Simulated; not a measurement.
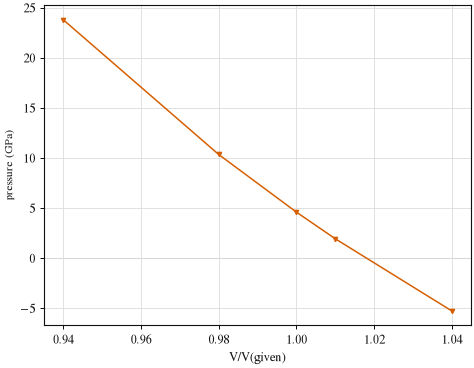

Plotted: pressure against V/V(given).

Method: periodic Kohn-Sham DFT of a crystal at fixed atoms, scaled to the stated factor times the given cell; pressure positive in compression. Level: PBEsol.

> For which of these solids was it computed?
A. NbRu, P4/mmm (No. 123), 15.2 Å³/atom
B. Hf, Im-3m (No. 229), 23.5 Å³/atom
C. Li, R-3m (No. 166), 21.1 Å³/atom

A, NbRu: pressure from −5.3 GPa to 23.8 GPa. The others give: Hf, pressure from −12.924 GPa to −3.894 GPa; Li, pressure from −0.970 GPa to 0.277 GPa.

For Hf, limits of the calculation: no spin-orbit coupling on heavy atoms; the volumes run don't bracket the minimum of the energy, so any equilibrium value is extrapolated.

For Li, limits of the calculation: PAW files made with PBE; no gap: field gradients move with the k mesh; the atomic fractions, and in a volume scan the shape, are frozen while scaling, which makes layered, chain and framework solids too stiff.

For NbRu, limits of the calculation: field gradient without spin-orbit coupling on heavy atoms; no gap: field gradients move with the k mesh; the atomic fractions, and in a volume scan the shape, are frozen while scaling, which makes layered, chain and framework solids too stiff.

Timing: 20 timed runs behind this needed 4.6 to 80 s of wall time each (median 8.6 s), on one thread of Intel Xeon 6975P-C (Granite Rapids) or Intel Xeon Platinum 8375C (Ice Lake). Launch command of the longest: `dft run input.yaml --threads 1 --pin off --max-ram 6144MiB --backend cpu --events-out ev --progress --plain --runs-dir out`. The hosts were shared with other jobs. The program was a development build.
